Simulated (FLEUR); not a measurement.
# TiC: 5 runs along one coordinate

System: TiC (2 atoms in the cell).
Method: Kohn-Sham DFT of a periodic cell, AM05, all-electron, no spin polarisation (FLEUR MaX-R8.1 (later development tree)).

The 5 runs differ only in the geometry, by an even scaling of the cell at fixed fractional positions. The structure derives from a Materials Project entry.

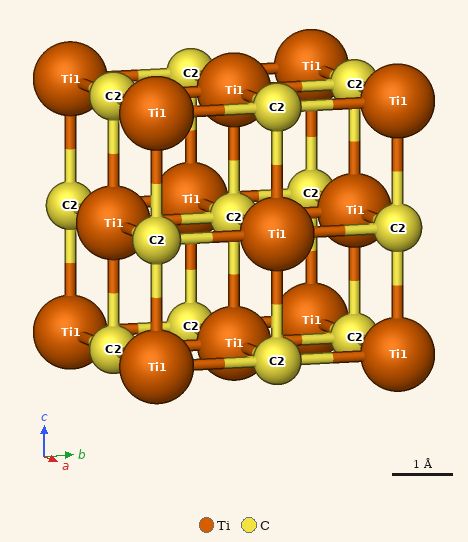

Figure 1. The structure of run 3 (ball-and-stick view of the cell 4 times as large as that of the calculation, set on its symmetry axes, seen slightly off an axis; atoms are numbered from 1 in the order of the input).

**Input of run 3**
```
<?xml version="1.0" encoding="UTF-8" standalone="no"?>
<fleurInput fleurInputVersion="0.39">
   <comment>
      TiC                                                                                                 
   </comment>
   <calculationSetup>
      <cutoffs Kmax="4.71" Gmax="14.6" GmaxXC="14.6" numbands="0"/>
      <scfLoop itmax="60" minDistance="0.00001" maxIterBroyd="15" imix="Anderson" alpha="0.05" precondParam="0.0" spinf="2.0" sdNocoIR="T"/>
      <coreElectrons ctail="T" frcor="F" kcrel="0" coretail_lmax="0"/>
      <xcFunctional name="LibXC" relativisticCorrections="F">
         <LibXCName exchange="gga_x_am05" correlation="gga_c_am05"/>
      </xcFunctional>
      <magnetism jspins="1"/>
      <soc l_soc="F" theta="0.0" phi="0.0" spav="F"/>
      <expertModes spex="0" secvar="F"/>
      <geometryOptimization l_f="F" forcealpha="1.0" forcemix="BFGS" epsdisp="0.00001" epsforce="0.00001"/>
      <ldaU l_linMix="F" mixParam="0.05" spinf="1.0"/>
   </calculationSetup>
   <cell>
      <bzIntegration valenceElectrons="16.0" mode="hist" fermiSmearingEnergy="0.00183747">
         <kPointListSelection listName="default-1"/>
         <!-- k-points included here -->
         <xi:include xmlns:xi="http://www.w3.org/2001/XInclude" href="kpts.xml"> </xi:include>
      </bzIntegration>
      <!-- symmetry operations included here -->
      <xi:include xmlns:xi="http://www.w3.org/2001/XInclude" href="sym.xml"> </xi:include>
      <bulkLattice scale="1.0000000000">
         <bravaisMatrix>
            <row-1>    0.0000000000000000     4.0926154774783940     4.0926154774783940</row-1>
            <row-2>    4.0926154774783940     0.0000000000000000     4.0926154774783940</row-2>
            <row-3>    4.0926154774783940     4.0926154774783940     0.0000000000000000</row-3>
         </bravaisMatrix>
      </bulkLattice>
   </cell>
   <atomSpecies>
      <species name="Titanium (Ti)" element="Ti" atomicNumber="22">
         <mtSphere radius="2.08" gridPoints="711" logIncrement="0.017"/>
         <atomicCutoffs lmax="9" lnonsphr="7"/>
         <electronConfig flipSpins="F">
            <coreConfig>(1s1/2) (2s1/2) (2p1/2) (2p3/2)</coreConfig>
            <valenceConfig>(3s1/2) (3p1/2) (3p3/2) (4s1/2) (3d3/2) (3d5/2)</valenceConfig>
            <stateOccupation state="(3d3/2)" spinUp="0.400000" spinDown="0.400000"/>
            <stateOccupation state="(3d5/2)" spinUp="0.600000" spinDown="0.600000"/>
         </electronConfig>
         <energyParameters s="4" p="4" d="3" f="4"/>
         <lo type="SCLO" l="0" n="3" eDeriv="0"/>
         <lo type="SCLO" l="1" n="3" eDeriv="0"/>
         <lo type="SCLO" l="1" n="3" eDeriv="1"/>
         <lo type="SCLO" l="2" n="3" eDeriv="2"/>
         <lo type="SCLO" l="3" n="4" eDeriv="2"/>
      </species>
      <species name="Carbon (C)" element="C" atomicNumber="6">
         <mtSphere radius="1.59" gridPoints="543" logIncrement="0.019"/>
         <atomicCutoffs lmax="8" lnonsphr="6"/>
         <electronConfig flipSpins="F">
            <coreConfig>(1s1/2)</coreConfig>
            <valenceConfig>(2s1/2) (2p1/2) (2p3/2)</valenceConfig>
            <stateOccupation state="(2p1/2)" spinUp="0.333333" spinDown="0.333333"/>
            <stateOccupation state="(2p3/2)" spinUp="0.666667" spinDown="0.666667"/>
         </electronConfig>
         <energyParameters s="2" p="2" d="3" f="4"/>
         <lo type="SCLO" l="0" n="2" eDeriv="2"/>
         <lo type="SCLO" l="1" n="2" eDeriv="2"/>
         <lo type="SCLO" l="2" n="3" eDeriv="2"/>
      </species>
   </atomSpecies>
   <atomGroups>
      <atomGroup species="Titanium (Ti)">
         <relPos label="                   1">.0000000000 .0000000000 .0000000000</relPos>
         <force calculate="T" relaxXYZ="TTT"/>
      </atomGroup>
      <atomGroup species="Carbon (C)">
         <relPos label="                   2">1.000/2.000 1.000/2.000 1.000/2.000</relPos>
         <force calculate="T" relaxXYZ="TTT"/>
      </atomGroup>
   </atomGroups>
   <output dos="F" band="F" slice="F">
      <checks vchk="F" cdinf="F"/>
      <bandDOS minEnergy="-.5*Htr" maxEnergy="0.5*Htr" sigma="0.015" storeEVData="T"/>
      <vacuumDOS vacdos="F" integ="F" star="F" nstars="0" locx1="0.0" locy1="0.0" locx2="0.0" locy2="0.0" nstm="0" tworkf="0.0"/>
      <unfoldingBand unfoldBand="F" supercellX="1" supercellY="1" supercellZ="1"/>
      <plotting iplot="0" polar="F">
         <plot TwoD="T" vec1="  1.0  0.0  0.0" vec2="  0.0  1.0  0.0" vec3="  0.0  0.0  1.0" zero="  0.0  0.0  0.0" file="plot"/>
      </plotting>
      <chargeDensitySlicing numkpt="0" minEigenval="0.0" maxEigenval="0.0" nnne="0" pallst="F"/>
      <specialOutput eonly="F"/>
      <moessbauerParams electricFieldGradient="T" isomerShift="T" coreHyperfine="T" valenceHyperfine="T"/>
      <magneticCircularDichroism mcd="F" energyLo="-10.0" energyUp="0.0"/>
   </output>
  <!-- We include the file relax.xml here to enable relaxations (see documentation) -->
  <xi:include xmlns:xi="http://www.w3.org/2001/XInclude" href="relax.xml"> <xi:fallback/> </xi:include>
</fleurInput>
```

Command:
```bash
inpgen -f crystal.txt -profile fastHighL; fleur_MPI
```

Lattice vectors (Å) and fractional positions of run 3:
```
   0.000000    2.165719    2.165719
   2.165719    0.000000    2.165719
   2.165719    2.165719    0.000000
Ti  0.000000  0.000000  0.000000
C   0.500000  0.500000  0.500000
```

Run 2 has the same physical settings and fractional positions; its lattice vectors (Å) are:
```
   0.000000    2.136449    2.136449
   2.136449    0.000000    2.136449
   2.136449    2.136449    0.000000
```

**Results, with one run withheld**

```tsv
run	volume per atom (Å³)	free energy per atom, from the lowest run given (meV)
1	9.548	0.75
2	9.752	?
3	10.158	0.00
4	10.564	30.73
5	10.767	53.72
```

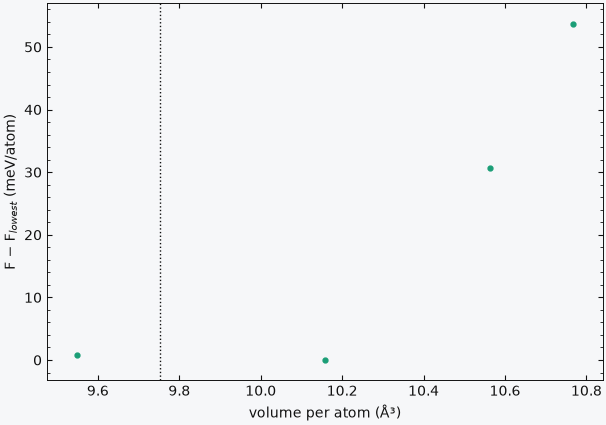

Figure 2. Free energy per atom of the runs given; the dotted line marks run 2.

What should run 2 give?

A quadratic polynomial in V^(−2/3) (the Birch–Murnaghan form), fitted to the 4 runs given, misses them by at most 0.01 meV per atom. With x = V^(−2/3) − 0.21205 Å⁻², it reads F = 4.4817 − 4341.4 x + 3.9185e+05 x² (meV per atom). At run 2 it gives −6.67 meV per atom, and the run itself gives −6.66. The fit has its minimum at 9.852 Å³ per atom, where V d²F/dV² gives 268 GPa: the bulk modulus at this level, since symmetry fixes the shape and the positions.

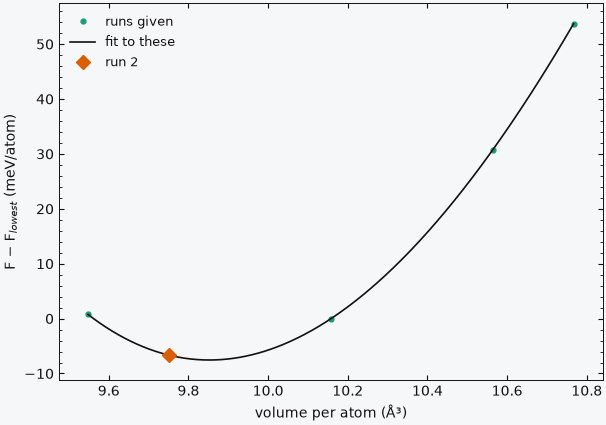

Figure 3. The fit and the withheld run.

**Output (run 2)**
```
Welcome to FLEUR        (www.flapw.de)
      MaX-Release 8.1          (www.max-centre.eu)
 func_ids         135         120         135         120
The functional 'Armiento & Mattsson 05' is an exchange functional, it belongs to the 'GGA' family and is defined in the reference(s):
[1] R. Armiento and A. E. Mattsson.,  Phys. Rev. B 72, 085108 (2005)
[2] A. E. Mattsson, R. Armiento, J. Paier, G. Kresse, J. M. Wills, and T. R. Mattsson.,  J. Chem. Phys. 128, 084714 (2008)
The functional 'Armiento & Mattsson 05' is a correlation functional, it belongs to the 'GGA' family and is defined in the reference(s):
[1] R. Armiento and A. E. Mattsson.,  Phys. Rev. B 72, 085108 (2005)
[2] A. E. Mattsson, R. Armiento, J. Paier, G. Kresse, J. M. Wills, and T. R. Mattsson.,  J. Chem. Phys. 128, 084714 (2008)
 Using same functional for VXC and EXC

 ========== k-point set info ==========
 Selected k-point list: default-1
 k-point list type: mesh
 11 x 11 x 11
 Number of k points: 56

 ------------Calculation Setup---------------------------
 Number of MPI-tasks      :            1
 Number of PE/node        :            1
 Number of OMP-threads    :            1
 Most efficient MPI parallelization for:
           1           2           4           7           8          14          28          56
 Additional eigenvalue parallelization possible
 Number of basis functions:          329
 Approximate size of matrices (H+S) per k-point:         0.002 GB
 --------------------------------------------------------

 Iteration:     1   Distance:      28.12352809 me/bohr^3

 Iteration:     2   Distance:      22.87418928 me/bohr^3

 Iteration:     3   Distance:       7.25296296 me/bohr^3

 Iteration:     4   Distance:       6.70500007 me/bohr^3

 Iteration:     5   Distance:       1.18160145 me/bohr^3

 Iteration:     6   Distance:       1.98620737 me/bohr^3

 Iteration:     7   Distance:       0.15458902 me/bohr^3

 Iteration:     8   Distance:       0.15647108 me/bohr^3

 Iteration:     9   Distance:       0.03383892 me/bohr^3

 Iteration:    10   Distance:       0.02462011 me/bohr^3

 Iteration:    11   Distance:       0.00332250 me/bohr^3

 Iteration:    12   Distance:       0.00027729 me/bohr^3

 Iteration:    13   Distance:       0.00007505 me/bohr^3

 Iteration:    14   Distance:       0.00000463 me/bohr^3

 ********************************************************************
 Run finished successfully
 Stop message:
   all done
 ********************************************************************
```

Run times: 5 timed runs behind this (AM05 equation of state; inputs of 2 atoms) needed 16 to 19 s of wall time each (median 18 s), on one thread of Arm Neoverse V2. The hosts were shared with other jobs.
